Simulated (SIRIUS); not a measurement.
**Energy of Fe along an even scaling of the cell**

System: Fe (Im-3m, 1 atom in the cell).
Method: Kohn-Sham DFT of a periodic cell, PBEsol, dojo-sr-pbesol-0.4.1-standard, spin-polarised (SIRIUS 7.12.0).

The 7 runs differ only in the geometry, by an even scaling of the cell at fixed fractional positions. The structure derives from an entry of the Crystallography Open Database.

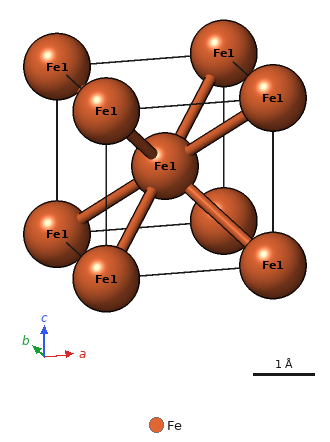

Figure 1. The structure of run 4 (ball-and-stick view of the cell 2 times as large as that of the calculation, set on its symmetry axes, seen slightly off an axis; atoms are numbered from 1 in the order of the input). An atom can appear more than once, as a periodic image.

## Input of run 4
```
{
  "control": {
    "processing_unit": "cpu",
    "verbosity": 2,
    "num_bands_to_print": 15,
    "print_forces": true,
    "print_stress": true
  },
  "parameters": {
    "electronic_structure_method": "pseudopotential",
    "xc_functionals": ["XC_GGA_X_PBE_SOL", "XC_GGA_C_PBE_SOL"],
    "gk_cutoff": 9.5,
    "pw_cutoff": 19.0,
    "ngridk": [13, 13, 13],
    "shiftk": [0, 0, 0],
    "smearing": "fermi_dirac",
    "smearing_width": 0.0018374661,
    "num_bands": 15,
    "num_mag_dims": 1,
    "num_dft_iter": 100,
    "energy_tol": 1e-08,
    "density_tol": 1e-06
  },
  "iterative_solver": {
    "type": "davidson",
    "min_tolerance": 1e-10
  },
  "mixer": {
    "type": "anderson",
    "beta": 0.5,
    "max_history": 8
  },
  "settings": {
    "tol_ne": 1e-10,
    "pseudo_grid_cutoff": 6.5,
    "smooth_initial_mag": true
  },
  "unit_cell": {
    "lattice_vectors": [
      [-2.726874797835, 2.726874797835, 2.726874797835],
      [2.726874797835, -2.726874797835, 2.726874797835],
      [2.726874797835, 2.726874797835, -2.726874797835]
    ],
    "atom_coordinate_units": "lattice",
    "atom_types": ["Fe"],
    "atom_files": {
      "Fe": "Fe.json"
    },
    "atoms": {
      "Fe": [
        [0.0, 0.0, 0.0, 0.0, 0.0, 3.0]
      ]
    }
  }
}
```

Command:
```bash
upf_to_json Fe.upf
OMP_NUM_THREADS=4 sirius.scf --input=sirius.json --output=out.json --task=0
```

Lattice vectors (Å) and fractional positions of run 4:
```
  -1.443000    1.443000    1.443000
   1.443000   -1.443000    1.443000
   1.443000    1.443000   -1.443000
Fe  0.000000  0.000000  0.000000
```

Run 5 differs from it as follows:
```diff
-      [-2.726874797835, 2.726874797835, 2.726874797835],
-      [2.726874797835, -2.726874797835, 2.726874797835],
-      [2.726874797835, 2.726874797835, -2.726874797835]
+      [-2.744934097637, 2.744934097637, 2.744934097637],
+      [2.744934097637, -2.744934097637, 2.744934097637],
+      [2.744934097637, 2.744934097637, -2.744934097637]
```

## Results, with one run withheld

| run | volume per atom (Å³) | free energy per atom, from the lowest run given (meV) | pressure (GPa) |
| --- | --- | --- | --- |
| 1 | 11.298 | 0.00 | −8.39 |
| 2 | 11.538 | 14.76 | −11.34 |
| 3 | 11.778 | 33.40 | −13.67 |
| 4 | 12.019 | 55.29 | −15.60 |
| 5 | 12.259 | ? | ? |
| 6 | 12.499 | 103.93 | −17.15 |
| 7 | 12.740 | 130.67 | −18.78 |

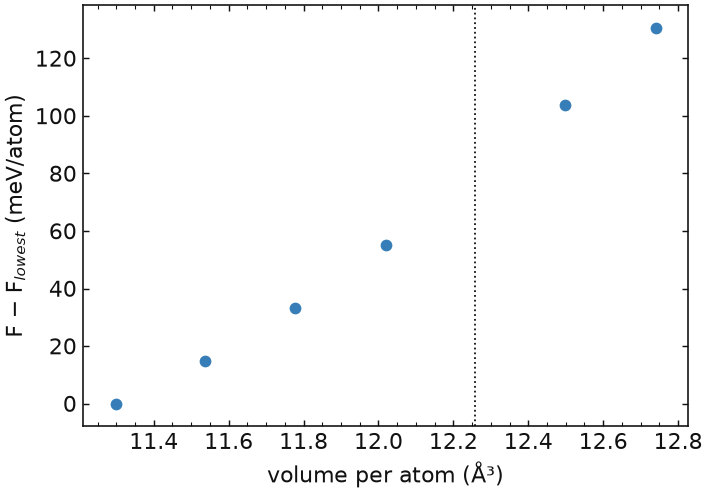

Figure 2. Free energy per atom of the runs given; the dotted line marks run 5.

Estimate the energy of run 5 from the others.

A cubic polynomial in V^(−2/3) (the Birch–Murnaghan form), fitted to the 6 runs given, misses them by at most 0.21 meV per atom. With x = V^(−2/3) − 0.19120 Å⁻², it reads F = 49.658 − 8674.4 x + 2.3534e+05 x² + 4.0503e+06 x³ (meV per atom). At run 5 it gives 78.80 meV per atom, and the run itself gives 79.16. The slope of the fit gives a pressure −dF/dV of −16.42 GPa there, and the run prints −16.24 GPa. The two needn't agree exactly: the fit is approximate, and the printed stress carries an error of its own. The fit has no minimum inside this range.

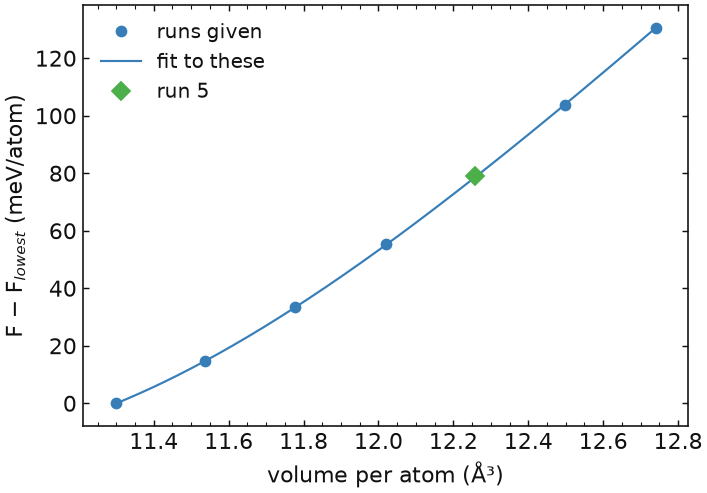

Figure 3. The fit and the withheld run.

## Some lines of the output (run 5)
```
[...]
[find] Total energy                   :    -125.21453289 (Ha),    -250.42906579 (Ry)
[find] Free energy (E-TS)             :    -125.21490649 (Ha),    -250.42981298 (Ry)
[find] Efermi                         :       0.61407200
[find] Total energy                   :    -125.21453272 (Ha),    -250.42906545 (Ry)
[find] Free energy (E-TS)             :    -125.21490651 (Ha),    -250.42981302 (Ry)
[find] Efermi                         :       0.61406054
[find] Total energy                   :    -125.21453280 (Ha),    -250.42906561 (Ry)
[find] Efermi                         :       0.61406196
[find] Total energy                   :    -125.21453281 (Ha),    -250.42906563 (Ry)
[find] Efermi                         :       0.61406223
[find] Total energy                   :    -125.21453283 (Ha),    -250.42906565 (Ry)
[find] Efermi                         :       0.61406339
[find] Total energy                   :    -125.21453283 (Ha),    -250.42906566 (Ry)
[find] Efermi                         :       0.61406349
```

Cost: 7 timed runs behind this (PBEsol single point) took 13 to 18 s of wall time each (median 16 s), on 4 threads of Intel Xeon 6975P-C (Granite Rapids). The hosts were shared with other jobs, which can slow a run.
